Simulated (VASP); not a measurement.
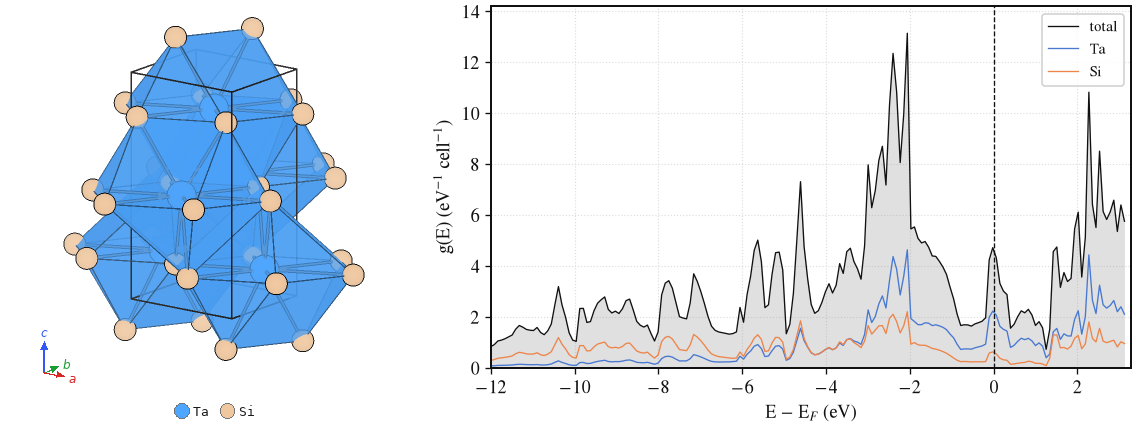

Density of states of TaSi2, space group P6_222, 9 atoms in the cell (a = 4.780 Å, c = 6.564 Å (hexagonal axes)), beside the structure. Level of theory: PBEsol, VASP PAW PBE potentials, release 64 (Ta_pv, Si), no spin polarisation, no spin-orbit coupling, 5×5×3 k mesh in the self-consistent step, 520 eV cutoff, Gaussian smearing of 0.02 eV; code VASP 6.6.1. Energies are counted from the Fermi level. The partial curves are projected inside the PAW spheres; the rest of the total lies in parts that aren't drawn and between the spheres.

It is a metal. The density of states is about 4.4 per eV and cell at the Fermi level (mean within 0.1 eV) and changes fast nearby: within 0.3 eV it runs from 1.8 to 4.7 per eV and cell. By projected weight, the states within 0.3 eV of the Fermi level are Ta (79 %) and Si (21 %).

The density of states was taken on a 8×8×5 mesh with the tetrahedron method. The PAW data sets were made with another functional. The cell's inner coordinates are idealised or old. Spin-orbit coupling is left out, which matters for Ta. The k mesh is thin for a metal, so its Fermi level is uncertain by some hundredths of an eV.

Timing: the VASP run behind this (9 atoms in its input) took 2.1 min (wall time) on one MPI rank of Intel Xeon Platinum 8559C (Emerald Rapids). Command: `mpirun -np 1 vasp_std > vasp.out`. The host was shared with other jobs, which can slow a run.
